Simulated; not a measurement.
# TaRu: band-structure calculation (part 3 of 3)

TaRu (slab, 16 atoms in the cell); DFT PBEsol, spin-orbit coupling, plane waves, PAW; cutoff 420 eV, 10×5×1 k-mesh, Gaussian smearing of 0.1 eV. The structure derives from an entry of the Crystallography Open Database. It belongs to a series of runs on one base structure; here: bands of the relaxed slab with spin-orbit coupling.

Geometry of the input (Å; fractional positions):
```
3.3872  0.0000  0.0000
0.0000  6.7607  0.0000
0.0000  0.0000  25.1410
Ta 0.5000  0.6908  0.3080
Ru 0.0000  0.4058  0.3290
Ta 0.5000  0.1104  0.3452
Ru 0.0000  0.8075  0.3780
Ta 0.5000  0.4885  0.4067
Ru 0.0000  0.1922  0.4323
Ta 0.5000  0.9007  0.4580
Ru 0.0000  0.5990  0.4866
Ta 0.5000  0.2940  0.5140
Ru 0.0000  -0.0027  0.5403
Ta 0.5000  0.6946  0.5680
Ru 0.0000  0.3967  0.5929
Ta 0.5000  0.0926  0.6265
Ru 0.0000  0.7829  0.6449
Ta 0.5000  0.5135  0.6784
Ru 0.0000  0.2335  0.6912
```

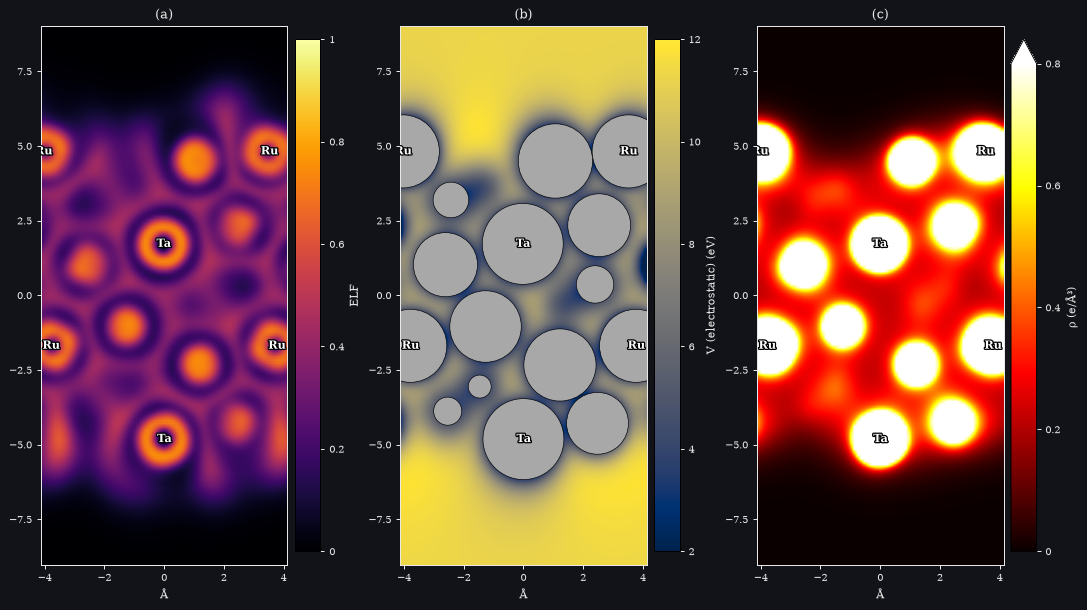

Fig. 1: (a) electron localisation function; (b) electrostatic potential (local pseudopotential plus Hartree) felt by an electron; (c) valence electron density on the (110) plane of the calculation cell, a cut from vacuum to vacuum. Grey discs, where drawn, cover atomic cores. The density dies away to nearly zero in the vacuum. The strong features right at Ta and Ru lie inside the PAW spheres (semicore, d or f shells) and say nothing about bonding. In a PAW calculation such maps are meaningful between the atoms, not at the nuclei.

Cost: the PBEsol single point with spin-orbit coupling behind this (16 atoms in its input) took 8.5 min (wall time) on 8 threads of AMD EPYC 9R45 (Zen 5), with a peak memory of 14 GiB. Command: `dft run input.yaml --threads 8 --pin off --max-ram 15360MiB --backend cpu --events-out ev --progress --plain --runs-dir out`. The host was shared, and the program was a development build.
